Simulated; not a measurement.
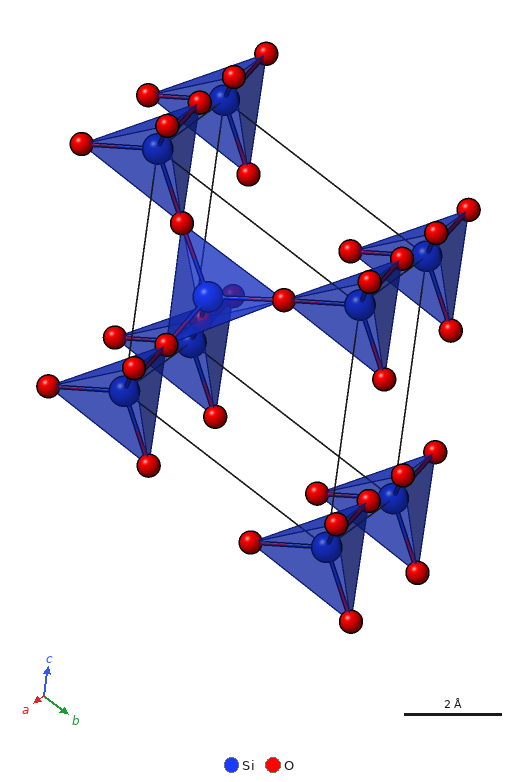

Fig. 1: The structure (polyhedral view of the cell of the calculation, seen slightly off an axis; polyhedra are completed across the faces of the cell). An atom can appear more than once, as a periodic image.

**SiO$_{2}$: single-point calculation**

System: SiO$_{2}$ (I-42d, 6 atoms in the cell).
Method: DFT, PBE, dispersion d3bjatm, plane waves, PAW, no spin polarisation.

The structure derives from a Materials Project entry.

Input file
```yaml
crystal:
  lattice:
    - [-2.6557086448, 2.6557086448, 3.7602445812]
    - [2.6557086448, -2.6557086448, 3.7602445812]
    - [2.6557086448, 2.6557086448, -3.7602445812]
  atoms:
    - { symbol: Si, position: [0.0, 0.0, 0.0] }
    - { symbol: Si, position: [0.75, 0.25, 0.5] }
    - { symbol: O, position: [0.375, 0.1293312814, 0.2543312814] }
    - { symbol: O, position: [0.8793312814, 0.625, 0.7543312814] }
    - { symbol: O, position: [0.8706687186, 0.125, 0.2456687186] }
    - { symbol: O, position: [0.875, 0.1206687186, 0.7456687186] }
basis:
  ecutwfc: 420
kpoints:
  mp_grid: { grid: [6, 6, 6] }
hamiltonian:
  xc: pbe
  dispersion: d3bjatm
scf:
  occupations: { method: gaussian, width: 0.02 }
  lower_state_search: standard
output:
  forces: true
  eigenvalues: true
  stress: true
```

Run on 1 thread of Arm Neoverse V1, 24 GiB of memory available, shared host.

Run as:
```bash
dft run input.yaml --threads 1 --pin off --max-ram 2560MiB --backend cpu --events-out ev --progress --plain --runs-dir out
```

Output
```
Engine: dft, aarch64-unknown-linux-gnu
Pseudopotentials: kind: paw
Pseudopotential: Si, paw, valence charge 4, recommended cutoff 420 eV (normal), Si.paw
Pseudopotential: O, paw, valence charge 6, recommended cutoff 420 eV (normal), O.paw
Functional definition: PBE
  parameter kappa = 0.804
  parameter beta = 0.06672455060314922
  exchange = pbe_x(kappa = kappa, mu = beta*pi^2/3)
  correlation = pbe_c(beta = beta)
Crystal: 6 atoms, lattice volume = 106.081 Å³
Basis set: ecut = 420 eV, 2085 PW (Γ), exchange–correlation on 72×72×72 points (8 copies of the dense FFT grid, shifted against one another)
Bands: 22, of which v1, the nominal top of the filled ones, is band 16 counted from 1 (15 counted from 0)
Symmetry: 8 space group operations
Space group: I-42d (ITA 122), of the structure as read, at distance tolerance 4.7e-5 Å
k-points: 30 of 216 (time reversal used)
Non-local potential: Si, projectors of the file, l = 0: 2, l = 1: 2, l = 2: 2
Non-local potential: O, projectors of the file, l = 0: 2, l = 1: 2, l = 2: 1
PAW form: soft (Blöchl's): semilocal exchange-correlation on the pseudo side does not see the compensation charge
PAW one-centre angular grid: Si, 110 points (default); XC on 64 Gauss nodes
PAW one-centre angular grid: O, 110 points (default); XC on 64 Gauss nodes
Initial density: superposition of atomic densities (neutral atoms: chi_scale 0, normalization atom), corrected by the library's trained network
Initial wavefunctions: pseudopotential atomic-orbital guess
Functional: x = pbe(κ = 0.804, μ = 0.2195149727645171), c = pbe(β = 0.06672455060314922)
SCF iter   1: F=—  HF=-3548.638098 eV  |F-HF|=—  |Δ(HF+E_count)|=         —  Δρ=1.51e-3  dr2=1.70e-3  ethr=1.77e-3  ⟨swp⟩=7.2  Hψ=3826  notcnv=0
preconditioner: auto → none  [insulator: Δε(μ)=5.234 eV  Ē_g=16.112 eV  σ=0.020 eV  W_gap=1.00  n_scr=14 (ndim 8)  ℏωp=20.4 eV  f_vac=0.332  D(μ)=0.00/eV (n_scr^D=0)  ε∞_Penn≈2.6]
SCF iter   2: F=—  HF=-3548.639804 eV  |F-HF|=—  |Δ(HF+E_count)|=   1.71e-3  Δρ=5.30e-4  dr2=1.39e-4  ethr=5.31e-6  ⟨swp⟩=2.9  Hψ=1744  notcnv=0  defer=41
SCF iter   3: F=—  HF=-3548.639938 eV  |F-HF|=—  |Δ(HF+E_count)|=   1.34e-4  Δρ=2.16e-4  dr2=2.12e-5  ethr=4.35e-7  ⟨swp⟩=2.0  Hψ=1075  notcnv=0  defer=11
automatic band count: iteration 3 solves 21 bands in place of 22: the levels show a gap, and the empty bands left out lie too high to hold charge; the band table lists the bands solved (type scf.n_extra_bands for more)
SCF iter   4: F=—  HF=-3548.640122 eV  |F-HF|=—  |Δ(HF+E_count)|=   1.83e-4  Δρ=7.08e-5  dr2=1.82e-6  ethr=6.64e-8  ⟨swp⟩=2.0  Hψ=1202  notcnv=0  defer=11
SCF iter   5: F=—  HF=-3548.640125 eV  |F-HF|=—  |Δ(HF+E_count)|=   3.66e-6  Δρ=3.25e-5  dr2=4.98e-7  ethr=5.69e-9  ⟨swp⟩=3.0  Hψ=1179  notcnv=0  defer=11
SCF iter   6: F=-3548.640125 eV  HF=-3548.640125 eV  |F-HF|=1.99e-9  |Δ(HF+E_count)|=   8.48e-9  Δρ=1.68e-6  dr2=8.90e-10  ethr=3.13e-10  ⟨swp⟩=5.2  Hψ=2757  notcnv=0
SCF 1 converged in 6 iterations: F = -3548.640125 eV  dr2 = 8.90e-10
  greatest PAW one-centre occupation: 0.857 electrons in one spin orbital (limit 2), on the O atom at site 5 (counted from 0), in its partial waves of l = 0
SCF converged after 6 iterations
Free energy (F): -3548.640125 eV
Harris-Foulkes:  -3548.640125 eV  (|F-HF|=1.99e-9)
Internal energy: -3548.640125 eV  (E = F + TS)
E sigma→0 (E₀):  -3548.640125 eV
Fermi energy:    2.539792 eV
--- Per-component energies (eV) ---
  E_band       = -225.025931
  E_kinetic    = 800.946240
  E_local      = -2638.060781  (includes V_loc(G=0)·N_el)
  E_nonlocal   = 238.745861
  E_hartree    = 999.066842
  E_xc         = -406.538796
  E_vxc        = -471.642066  (∫ρ·V_xc dr)
  E_paw        = -1662.442188  (= ΣΔE_a)
  E_vpaw       = -153.159314  (= ΣTr[D̂ρ^β])
  E_aug_tail   = 0.010409  (compensation charges beyond the density's cutoff)
  E_ewald      = -879.820292
  E_disp       = -0.547421  (pairwise vdW)
  E_smearing   = -0.000000  (= −TS)
  E_closure    = 0.000000  (closes the sum)
  Σ components = -3548.640125   (vs F -3548.640125, Δ=0.00e0)
--- Forces (eV/Å), atoms counted from 1 ---
  atom   1  Si     0.00000000    -0.00000000     0.00000000
  atom   2  Si     0.00000000     0.00000000     0.00000000
  atom   3  O     -0.00065952     0.00000000    -0.00000000
  atom   4  O     -0.00000000    -0.00065952    -0.00000000
  atom   5  O     -0.00000000     0.00065952    -0.00000000
  atom   6  O      0.00065952    -0.00000000    -0.00000000
  max |Σ_I F_I| component: 1.37e-17 eV/Å
--- Stress (GPa, compression-positive) ---
       -3.854572      -0.000000       0.000000
       -0.000000      -3.854572       0.000000
        0.000000       0.000000      -3.923098
  P = ⅓ Tr σ = -3.8774 GPa (-38.774 kbar)
--- Band table (eV; the first three rows and the last of 30) ---
  k-point 0: bands = ["-19.3065", "-17.3856", "-17.3829", "-17.3829", "-10.0455", "-5.9209", "-5.9179", "-5.9179", "-2.5113", "-2.5078", "-2.0534", "-2.0527", "-2.0527", "-0.1021", "-0.0979", "-0.0979", "5.1726", "8.1574", "8.4161", "8.4161", "8.4181"]
  k-point 1: bands = ["-19.2075", "-17.5601", "-17.3901", "-17.3878", "-9.7272", "-6.1420", "-5.8163", "-5.8138", "-2.5695", "-2.3765", "-2.2679", "-2.1236", "-2.1225", "-0.3040", "-0.2794", "-0.2760", "5.6626", "8.4777", "8.4943", "8.8467", "8.8492"]
  k-point 2: bands = ["-18.9226", "-17.9908", "-17.3990", "-17.3977", "-8.8981", "-6.8164", "-5.5804", "-5.5790", "-2.7004", "-2.6193", "-2.3174", "-2.3170", "-1.9947", "-0.8073", "-0.5917", "-0.5915", "6.8457", "8.5154", "9.2856", "9.8796", "9.8800"]
  k-point 29: bands = ["-18.4919", "-18.4919", "-17.4016", "-17.4016", "-7.8288", "-7.8288", "-5.4424", "-5.4424", "-2.7656", "-2.7656", "-2.4511", "-2.4511", "-1.4322", "-1.4322", "-0.7157", "-0.7157", "8.0459", "8.0459", "9.9836", "9.9836", "10.7917"]
```

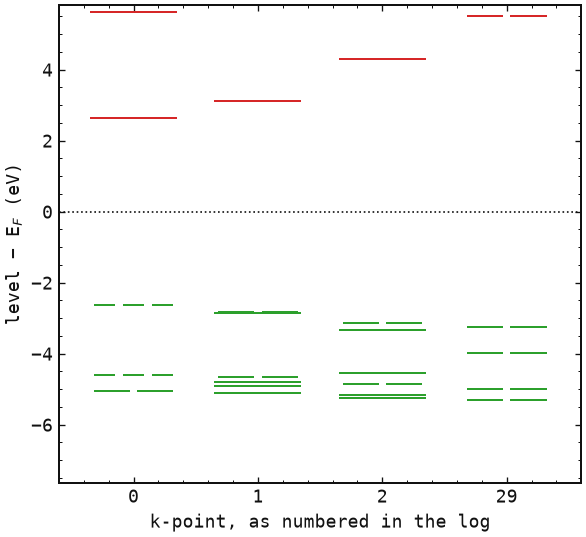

Fig. 2: Kohn–Sham levels near the Fermi level (dotted) at the few k-points that the log prints; levels within 0.02 eV of each other stand side by side. Among these points the highest filled and lowest empty levels are 5.27 eV apart, which is the gap on the mesh.

Key numbers

| quantity | value |
| --- | --- |
| outcome | converged |
| space group (tolerance 0.01 Å) | I-42d (122) |
| electrons treated | 32 |
| free energy | −3548.6401 eV |
| Fermi energy | 2.540 eV |
| gap on the k-point mesh | 5.27 eV |
| pressure | −3.88 GPa |
| largest force (length of the vector) | 0.001 eV/Å |
| wall time | 6.7 s |
| peak memory | 0.35 GiB |

Notes

Settings chosen away from the usual ones: scf.lower_state_search set to standard; hamiltonian.dispersion set to d3bjatm.
